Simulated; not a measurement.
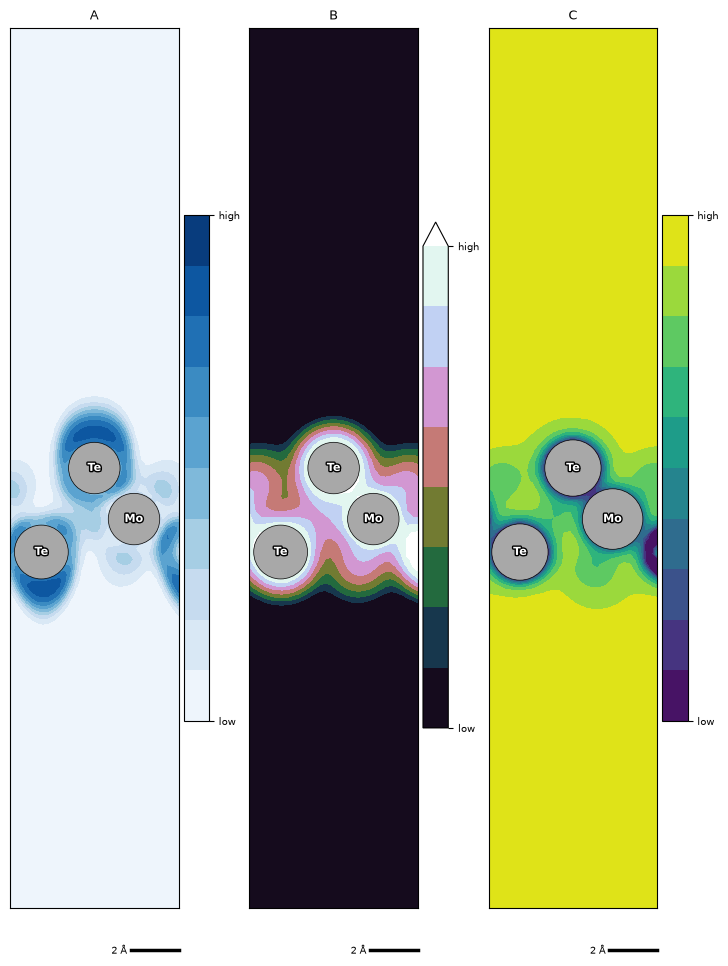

Te2Mo: 3 fields on the (010) plane of the conventional cell, with unlabelled colour scales. Grey discs cover the atomic cores.

Space group P2₁/m; a structure from a database of computed crystals, not necessarily the ambient phase; computed without spin polarisation.

All numbers below come from DFT PBEsol, plane waves, PAW.

Q: Match the panels to the quantities (electron localisation function, electrostatic potential energy of an electron and valence pseudo-density).

A: Panel A: electron localisation function. Panel B: valence pseudo-density. Panel C: electrostatic potential energy of an electron (low next to the atoms, rising into the space between them). From the grid: Te–Mo (2.71 Å): ρ at the midpoint is about 0.44 e/Å³; the ELF is about 0.45 at the midpoint.

Cost: the run behind this (6 atoms in its input) needed 85 s of wall time on one thread of Arm Neoverse N1. The host was shared, so the time is rough. The program was a development build.
